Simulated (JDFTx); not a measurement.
**Energy of WC along an even scaling of the cell**

System: WC (Fm-3m, 2 atoms in the cell).
Method: Kohn-Sham DFT of a periodic cell, PBEsol, PseudoDojo-SR-PBEsol-0.4.1-standard, no spin polarisation (JDFTx 1.7.0 (patched build)).

The 7 runs differ only in the geometry, by an even scaling of the cell at fixed fractional positions. The structure derives from a Materials Project entry.

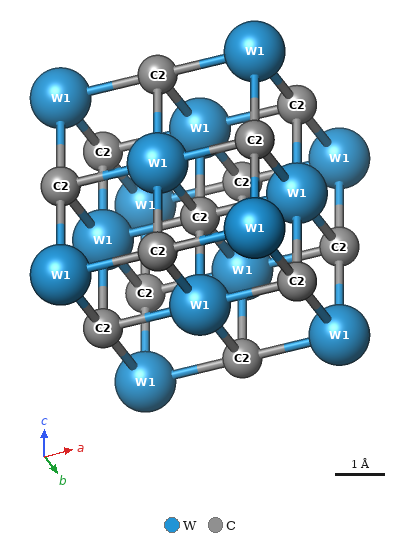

Figure 1. The structure of run 4 (ball-and-stick view of the cell 4 times as large as that of the calculation, set on its symmetry axes, seen at an oblique angle; atoms are numbered from 1 in the order of the input). An atom can appear more than once, as a periodic image.

### Input of run 4
```
lattice \
    0.0000000000     4.1435722378     4.1435722378 \
    4.1435722378     0.0000000000     4.1435722378 \
    4.1435722378     4.1435722378     0.0000000000
coords-type Lattice
ion W      0.0000000000     0.0000000000     0.0000000000 1
ion C      0.5000000000     0.5000000000     0.5000000000 1

ion-species pseudo/W.upf
ion-species pseudo/C.upf
elec-cutoff 41 328
elec-ex-corr gga-PBEsol
kpoint-folding 10 10 10
elec-smearing Fermi 0.0018374661
elec-n-bands 15
electronic-SCF nIterations 100 energyDiffThreshold 1e-09
electronic-minimize nIterations 30 energyDiffThreshold 1e-7
forces-output-coords Cartesian

dump-name run.$VAR
dump End Ecomponents EigStats BandEigs Kpoints Forces Stress
```

Command:
```bash
jdftx -c 1 -i WC.in -o WC.out
```

Lattice vectors (Å) and fractional positions of run 4:
```
   0.000000    2.192684    2.192684
   2.192684    0.000000    2.192684
   2.192684    2.192684    0.000000
W   0.000000  0.000000  0.000000
C   0.500000  0.500000  0.500000
```

Run 3 differs from it as follows:
```diff
-    0.0000000000     4.1435722378     4.1435722378 \
-    4.1435722378     0.0000000000     4.1435722378 \
-    4.1435722378     4.1435722378     0.0000000000
+    0.0000000000     4.1157621903     4.1157621903 \
+    4.1157621903     0.0000000000     4.1157621903 \
+    4.1157621903     4.1157621903     0.0000000000
```

### Results, with one run withheld

```tsv
run	volume per atom (Å³)	free energy per atom, from the lowest run given (meV)	pressure (GPa)
1	9.910	13.47	14.74
2	10.120	0.00	5.64
3	10.331	?	?
4	10.542	5.96	−9.86
5	10.753	23.17	−16.43
6	10.964	48.58	−22.32
7	11.175	81.33	−27.59
```

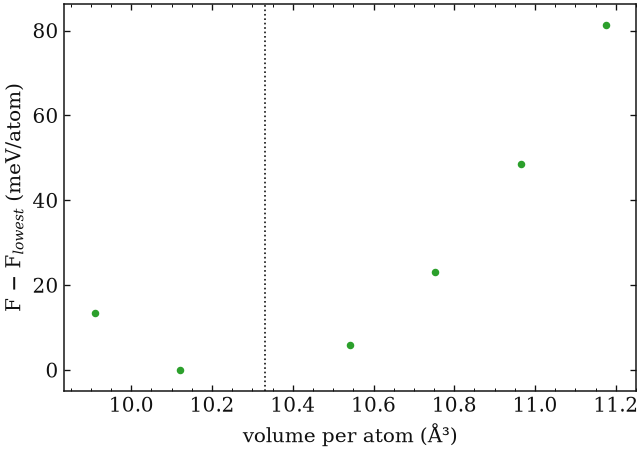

Figure 2. Free energy per atom of the runs given; the dotted line marks run 3.

What should run 3 give?

A cubic polynomial in V^(−2/3) (the Birch–Murnaghan form), fitted to the 6 runs given, misses them by at most 0.01 meV per atom. With x = V^(−2/3) − 0.20774 Å⁻², it reads F = 7.1644 − 4934.9 x + 6.2029e+05 x² + 5.9675e+05 x³ (meV per atom). At run 3 it gives −2.13 meV per atom, and the run itself gives −2.12. The slope of the fit gives a pressure −dF/dV of −2.40 GPa there, and the run prints −2.53 GPa. The two needn't agree exactly: the fit is approximate, and the printed stress carries an error of its own. The fit has its minimum at 10.267 Å³ per atom, where V d²F/dV² gives 390 GPa: the bulk modulus at this level, since symmetry fixes the shape and the positions.

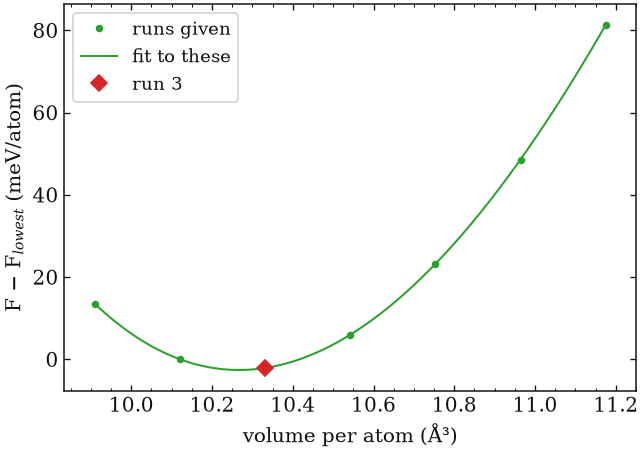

Figure 3. The fit and the withheld run.

### Some lines of the output (run 3)
```
[...]
elec-smearing Fermi 0.00183747
unit cell volume = 139.438
     Etot =      -74.7923035130962575
        F =      -74.7925353129247270
	HOMO-LUMO gap: +0.005254
	Optical gap  : +0.031731 at state 12 ( [ +0.000000 +0.100000 -0.300000 ] spin 0 )
```

Notes: Spin–orbit coupling is left out, which matters for W.

Timing: 7 timed runs behind this (PBEsol equation of state; inputs of 2 atoms) needed 70 to 86 s of wall time each (median 77 s), on one thread of Intel Xeon Platinum 8375C (Ice Lake). The hosts were shared with other jobs, which can slow a run.
